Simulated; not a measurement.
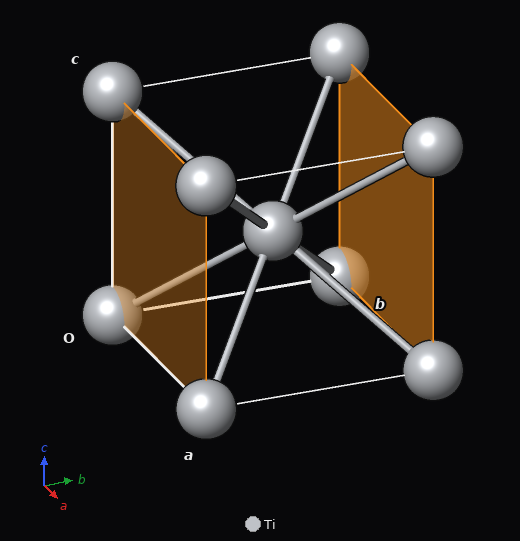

Every member of one family of equally spaced planes, hx + ky + lz = a whole number, that cuts the unit cell is shaded (one member passes through the origin O). Crystal: Ti, the input geometry of an electronic-structure calculation (not necessarily at equilibrium). The drawing is computed from the coordinates (standard cell, symmetry found to 0.002 Å).

a = 3.282 Å, b = 3.282 Å, c = 3.282 Å, α = 90.00°, β = 90.00°, γ = 90.00°.

### What are the Miller indices?

(0 1 0); the opposite sign names the same planes. The member next to the origin meets the axes a never, b at 1, c never.

### What is the spacing?

d = 3.282 Å.

### Which atoms of the cell lie in these planes (within 0.03 Å)?

1 of the 2 Ti.

### The space group is Im-3m, No. 229. How many reflections hkl are equivalent to this one (itself included), and does it occur?

6 reflections are equivalent in the Laue class m-3m. The reflection is systematically absent, by the centring.

The run behind this took 0.51 s of wall time on 2 threads of Arm Neoverse V2, with a peak memory of 0.26 GiB. The command was `dft run input.yaml --threads 2 --pin off --max-ram 5120MiB --backend cpu --events-out ev --progress --plain --runs-dir out`. The host was shared, and the program was a development build.
